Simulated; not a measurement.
Given this structure:

```yaml
crystal:
  lattice:
    - [5.42535, 0.00000, 0.00000]
    - [-2.71267, 4.69849, 0.00000]
    - [0.00000, 0.00000, 5.88207]
  atoms:
    - { symbol: Ti, position: [0.45671, 0.00000, 0.33333] }
    - { symbol: Ti, position: [0.00000, 0.45671, 0.66667] }
    - { symbol: Ti, position: [0.54329, 0.54329, 0.00000] }
    - { symbol: O, position: [0.41479, 0.28644, 0.22588] }
    - { symbol: O, position: [0.71356, 0.12835, 0.55921] }
    - { symbol: O, position: [0.87165, 0.58521, 0.89254] }
    - { symbol: O, position: [0.28644, 0.41479, 0.77412] }
    - { symbol: O, position: [0.12835, 0.71356, 0.44079] }
    - { symbol: O, position: [0.58521, 0.87165, 0.10746] }
```

Characterise the structure given above.

Answer. The formula is TiO₂. It belongs to space group P3_121 (No. 152) and has a primitive hexagonal lattice. One cell contains 3 Ti, 6 O, 9 atoms in all. Each Ti has four O in a tetrahedral arrangement at 1.79 Å. The neighbours of O are two Ti in a bent arrangement at 1.79 Å. Some metal-metal contacts may not be counted. The bonds build a three-dimensional framework.

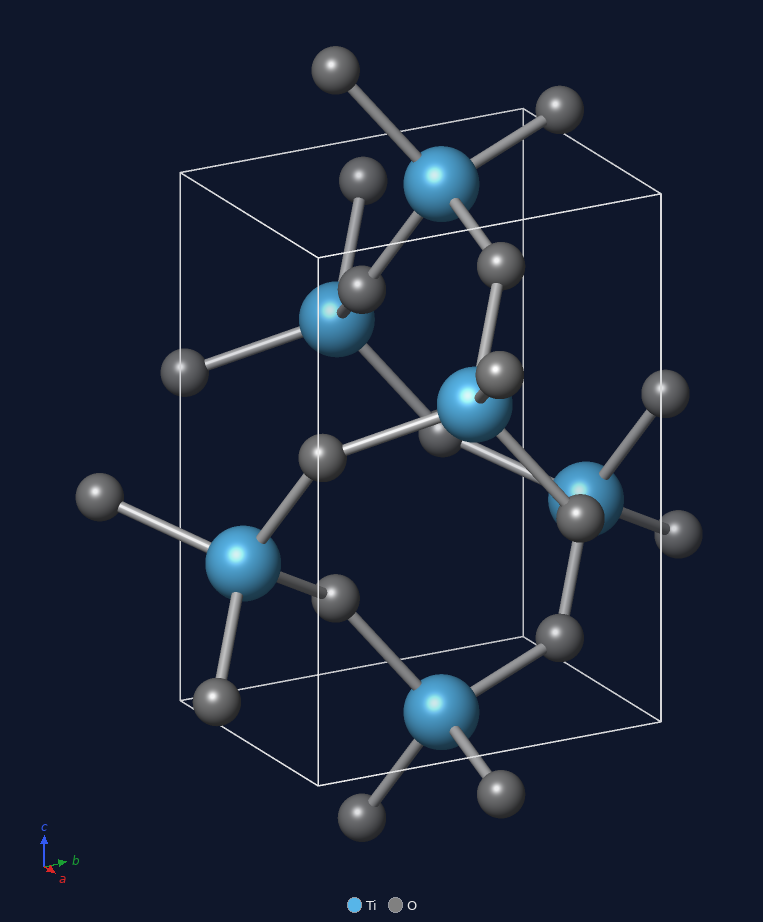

The image is a ball-and-stick drawing of a crystal, viewed slightly off an axis. One conventional unit cell is framed, with atoms on its boundary repeated. Neighbours across the faces are drawn wherever a bond reaches them. Colours: titanium blue, oxygen grey.

The initial geometry was an entry, possibly a prediction, of the Crystallography Open Database. Earlier steps of the study, as a rule a relaxation of our own, may have changed the cell and positions, so they can lie some per cent off the listed ones. It was run through an electronic-structure code as a DFT input.

Run time: the LDA single point behind this (9 atoms in its input) took 3.4 min on 2 threads of Intel Xeon at 2.5 GHz (Skylake/Cascade Lake), with a peak memory of 0.84 GiB. Command: `dft run input.yaml --threads 2 --pin off --max-ram 5120MiB --backend cpu --events-out ev --progress --plain --runs-dir out`. The host was shared, so the time is rough. The program was a development build.
